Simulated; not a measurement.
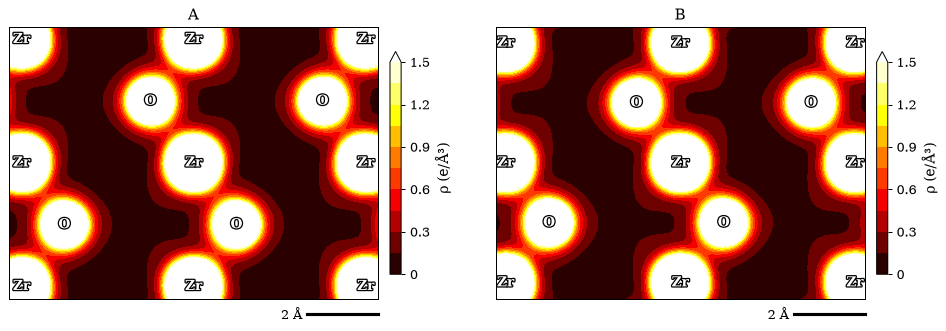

Zr$_{2}$O. The valence charge density (pseudo) of two cells that differ in size and shape, on the (11̄0) plane of each (indices in the axes of the calculation cell), at one length scale and on one colour scale: A has 19.9 Å³ an atom and B 19.0.

Space group P4₂/nnm; a cell that goes back to a database of computed crystals (as listed there, or changed since), not necessarily the ambient phase.

These are results of DFT PBEsol, scalar-relativistic, plane waves, PAW, not measurements.

In a PAW calculation such maps are meaningful between the atoms, not at the nuclei.

The larger cell:

```cif
data_structure
_symmetry_space_group_name_H-M 'P 1'
_symmetry_Int_Tables_number 1
_cell_length_a 4.9443
_cell_length_b 4.9443
_cell_length_c 4.8723
_cell_angle_alpha 90.000
_cell_angle_beta 90.000
_cell_angle_gamma 90.000
_cell_volume 119.11
loop_
_atom_site_label
_atom_site_type_symbol
_atom_site_fract_x
_atom_site_fract_y
_atom_site_fract_z
_atom_site_occupancy
Zr1 Zr 0.25000 0.25000 0.75000 1
Zr2 Zr 0.75000 0.25000 0.25000 1
Zr3 Zr 0.25000 0.75000 0.25000 1
Zr4 Zr 0.75000 0.75000 0.75000 1
O1 O 0.00000 0.00000 0.00000 1
O2 O 0.50000 0.50000 0.50000 1
```

The smaller cell: a = 4.800 Å, b = 4.800 Å, c = 4.944 Å, α = 90.00°, β = 90.00°, γ = 90.00°.

What changes from the larger cell to the smaller?

Answer. From the larger cell to the smaller, the shortest Zr–O contact goes from 2.13 to 2.10 Å, and the density at its midpoint from 0.63 to 0.67 e/Å³; the pressure goes from −9 to −4.0 GPa.

Two timed runs behind this (PBEsol single point; inputs of 6 atoms) took 14 s of wall time each, on 2 threads of Intel Xeon Platinum 8488C (Sapphire Rapids). Launch command: `dft run input.yaml --threads 2 --pin off --max-ram 5120MiB --backend cpu --events-out ev --progress --plain --runs-dir out`. The hosts were shared with other jobs. The program was a development build.
